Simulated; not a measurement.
LiCoPO4

Input file:

```
crystal:
  lattice:
    - [10.2924930485, 0.0, 0.0]
    - [0.0, 5.9521600424, 0.0]
    - [0.0, 0.0, 4.7423563435]
  atoms:
    - { symbol: Li, position: [0.0, 0.0, 0.0] }
    - { symbol: Li, position: [0.5, 0.0, 0.5] }
    - { symbol: Li, position: [0.5, 0.5, 0.5] }
    - { symbol: Li, position: [0.0, 0.5, 0.0] }
    - { symbol: Co, position: [0.2183318814, 0.25, 0.5179758069], spin: 2.75 }
    - { symbol: Co, position: [0.2816681186, 0.75, 0.0179758069], spin: 2.75 }
    - { symbol: Co, position: [0.7183318814, 0.25, 0.9820241931], spin: 2.75 }
    - { symbol: Co, position: [0.7816681186, 0.75, 0.4820241931], spin: 2.75 }
    - { symbol: P, position: [0.4036086425, 0.25, 0.078971237] }
    - { symbol: P, position: [0.0963913575, 0.75, 0.578971237] }
    - { symbol: P, position: [0.9036086425, 0.25, 0.421028763] }
    - { symbol: P, position: [0.5963913575, 0.75, 0.921028763] }
    - { symbol: O, position: [0.4021389137, 0.25, 0.7556170535] }
    - { symbol: O, position: [0.0978610863, 0.75, 0.2556170535] }
    - { symbol: O, position: [0.9021389137, 0.25, 0.7443829465] }
    - { symbol: O, position: [0.5978610863, 0.75, 0.2443829465] }
    - { symbol: O, position: [0.0429959758, 0.25, 0.2936603249] }
    - { symbol: O, position: [0.4570040242, 0.75, 0.7936603249] }
    - { symbol: O, position: [0.5429959758, 0.25, 0.2063396751] }
    - { symbol: O, position: [0.9570040242, 0.75, 0.7063396751] }
    - { symbol: O, position: [0.3315908346, 0.0432376375, 0.2168899501] }
    - { symbol: O, position: [0.1684091654, 0.9567623625, 0.7168899501] }
    - { symbol: O, position: [0.8315908346, 0.4567623625, 0.2831100499] }
    - { symbol: O, position: [0.6684091654, 0.5432376375, 0.7831100499] }
    - { symbol: O, position: [0.6684091654, 0.9567623625, 0.7831100499] }
    - { symbol: O, position: [0.8315908346, 0.0432376375, 0.2831100499] }
    - { symbol: O, position: [0.1684091654, 0.5432376375, 0.7168899501] }
    - { symbol: O, position: [0.3315908346, 0.4567623625, 0.2168899501] }
basis:
  ecutwfc: 420
kpoints:
  mp_grid: { grid: [4, 6, 8] }
hamiltonian:
  xc: pbe
scf:
  occupations: { method: gaussian, width: 0.01 }
output:
  forces: true
  stress: true
  eigenvalues: true
  populations: true
  write_density: true
  write_potential: true
  elf: true
  volumetric_format: npy
magnetization:
  spin_polarized: true
relax:
  adjacent_minimum: "off"
  f_tol: 0.005
  max_steps: 80
  cell: { stress_tol: 0.05 }
```

Command:

```sh
dft run input.yaml --threads 4 --pin off --max-ram 10240MiB --backend cpu --events-out ev --progress --plain --runs-dir out
```

Below, planes, directions and counts refer to the conventional cell (a = 10.32 Å, b = 5.94 Å, c = 4.75 Å, α = 90.00°, β = 90.00°, γ = 90.00°).

The fields are those of the relaxed geometry.

Space group Pnma; the SCF solution may not be the lowest one; the program warned that another magnetic order may lie lower; spin-polarised.

All numbers below come from an electronic-structure code, DFT PBE, scalar-relativistic, plane waves, PAW.

### What will maps of the valence pseudo-density, electron localisation function and spin density show?

Co–O (2.04 Å): the density is about 0.49 e/Å³ at the midpoint; the ELF peaks at about 0.85 in the valence shell of O, 0.6 Å from its nucleus, and is about 0.15 at the midpoint (no localised pair shows between them).
Li–O (2.08 Å): ρ at the midpoint is about 0.28 e/Å³; the ELF peaks at about 0.85 in the valence shell of O, 0.6 Å from its nucleus, and falls to about 0 next to Li (a closed-shell, largely ionic contact).
Co–O (2.10 Å): ρ is about 0.42 e/Å³ halfway; the ELF peaks at about 0.85 in the valence shell of O, 0.6 Å from its nucleus, and is about 0.10 at the midpoint: no localised pair shows between them.
The spin density sits on Co: +2.5 μB (×4) in one cell of 28 atoms, with smaller moments on O (up to +0.09 μB): parallel moments (a ferromagnetic arrangement) in this solution. The cell of the calculation (28 atoms) carries 12.0 μB of net spin moment.

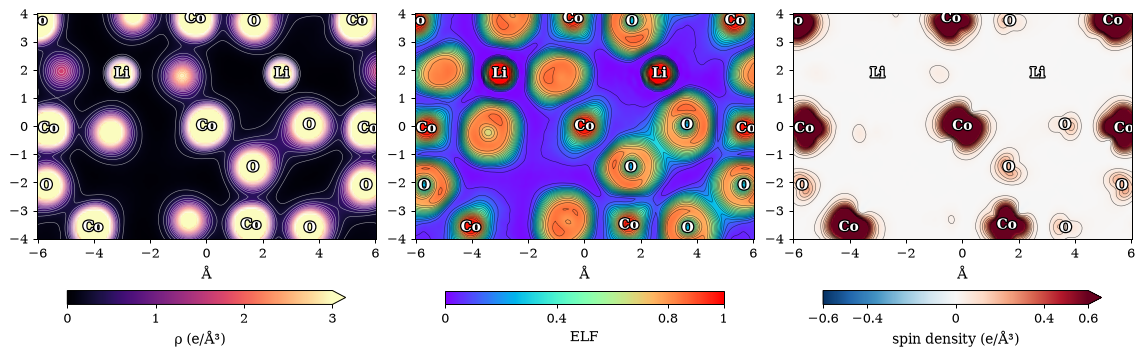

Computed valence pseudo-density, electron localisation function and spin density on the (111) plane of the conventional cell, in this order. Atoms just off the plane (P, 0.9 Å away and O, 0.3 Å away) can leave unmarked features too.

In a PAW calculation such maps are meaningful between the atoms, not at the nuclei.

Cost: the PBE cell relaxation behind this (28 atoms in its input) took 22 min on 4 threads of Arm Neoverse V1, with a peak memory of 3.4 GiB. The host was shared, and the program was a development build.
